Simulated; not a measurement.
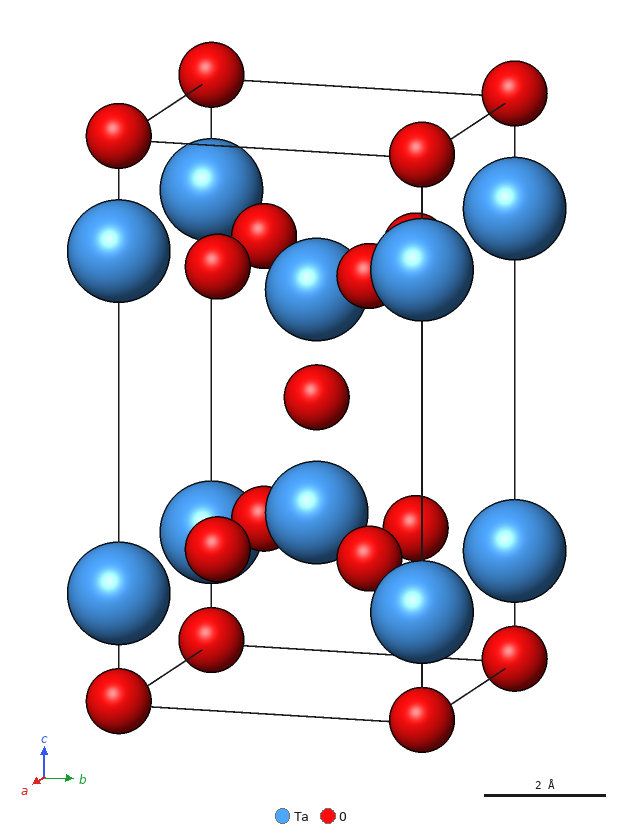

The crystal in a spheres-only representation, seen slightly off an axis. The conventional unit cell is drawn as a box.

Ta2O5, space group I4mm (No. 107), a = 5.25 Å, b = 5.25 Å, c = 9.55 Å, α = 90.00°, β = 90.00°, γ = 90.00°.

Level of theory and settings: unnamed code, DFT r2SCAN, scalar-relativistic, plane waves, PAW, a basis cut at 500 eV, k-points about 0.21 Å⁻¹ apart, Gaussian smearing of 0.05 eV, no spin polarisation.

### What is the electronic character?

A semiconductor at this level, with a gap of 2.15 eV on the k-mesh (the true edges may lie between mesh points, so the gap can be somewhat smaller).

### Under what pressure is the structure?

The computed pressure is 0.4 GPa (compressed: it would expand).

The structure was taken from a structure listed in the Materials Project. The cell was then strained or its atoms displaced on purpose. The program was used for an electronic-structure calculation on it.

At this level of theory the run's own cell isn't at rest (force components up to 2.0 eV/Å), so its distances can differ from those at equilibrium, the more so the softer the solid.

The r2SCAN single point behind this (7 atoms in its input) took 11 s of wall time on 2 threads of Intel Xeon 6975P-C (Granite Rapids), with a peak memory of 0.87 GiB. Command: `dft run input.yaml --threads 2 --pin off --max-ram 5120MiB --backend cpu --events-out ev --progress --plain --runs-dir out`. The host was shared, so the time is rough. The program was a development build.
